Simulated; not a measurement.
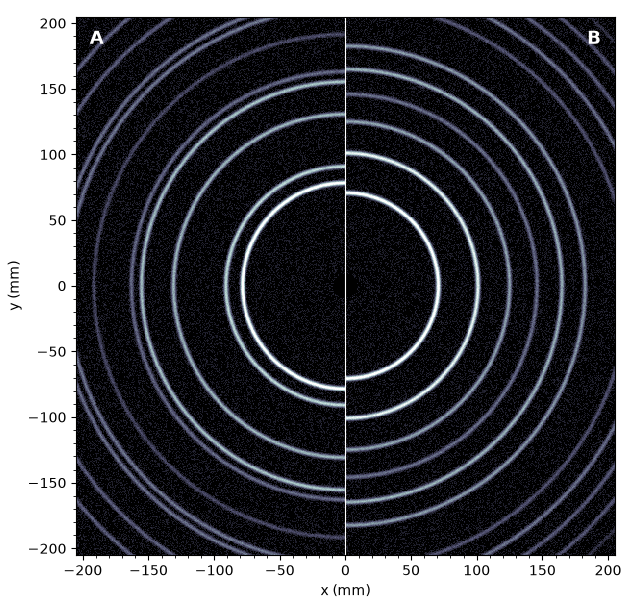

Simulated X-ray powder rings on a flat area detector normal to the beam: λ = 0.4133 Å, sample-to-detector distance 430 mm, axes in mm from the beam centre, beam polarised horizontally, for a fine-grained powder without texture. Kinematic intensities with B = 0.3 Å² for all atoms, without absorption; brightness goes as intensity to the power 0.4, clipped at the top, with counting noise. Reflections closer than the ring width show as one ring. The left and right halves show two different samples, each scaled to its strongest ring.

Structure 1:
```yaml
crystal:
  lattice:
    - [3.97393, 0.00000, 0.00000]
    - [0.00000, 3.97393, 0.00000]
    - [0.00000, 0.00000, 3.97393]
  atoms:
    - { symbol: Pd, position: [0.00000, 0.00000, 0.00000] }
    - { symbol: Pd, position: [0.00000, 0.50000, 0.50000] }
    - { symbol: Pd, position: [0.50000, 0.00000, 0.50000] }
    - { symbol: Pd, position: [0.50000, 0.50000, 0.00000] }
```

Structure 2:
```cif
data_structure
_symmetry_space_group_name_H-M 'P 1'
_symmetry_Int_Tables_number 1
_cell_length_a 2.5394
_cell_length_b 2.5394
_cell_length_c 2.5394
_cell_angle_alpha 90.000
_cell_angle_beta 90.000
_cell_angle_gamma 90.000
_cell_volume 16.38
loop_
_atom_site_label
_atom_site_type_symbol
_atom_site_fract_x
_atom_site_fract_y
_atom_site_fract_z
_atom_site_occupancy
Pd1 Pd 0.00000 0.00000 0.00000 1
```

Origins: 1, coordinates from a relaxation with DFT, revPBE, plane waves (420 eV) with PAW, scalar-relativistic; 2, the input geometry of an electronic-structure calculation (not necessarily at equilibrium); the starting structure was generated, so it need not be a known form of this composition.

Question: Which structure gives which half?

Answer: Half A is structure 1 (Pd): 111 at 78.4 mm (d = 2.29 Å), 200 at 90.9 mm (d = 1.987 Å), 220 at 130.8 mm (d = 1.405 Å), 311 at 155.3 mm (d = 1.198 Å).
Half B is structure 2 (Pd): 100 at 70.7 mm (d = 2.54 Å), 110 at 101.0 mm (d = 1.796 Å), 111 at 125.0 mm (d = 1.466 Å), 200 at 145.8 mm (d = 1.270 Å).

Of two timed runs behind this, the shorter needed 0.92 s of wall time and the longer 3.4 s, on 2 to 4 threads (processor not recorded). For example: revPBE relaxation, 3.4 s on 4 threads. The program was a development build.
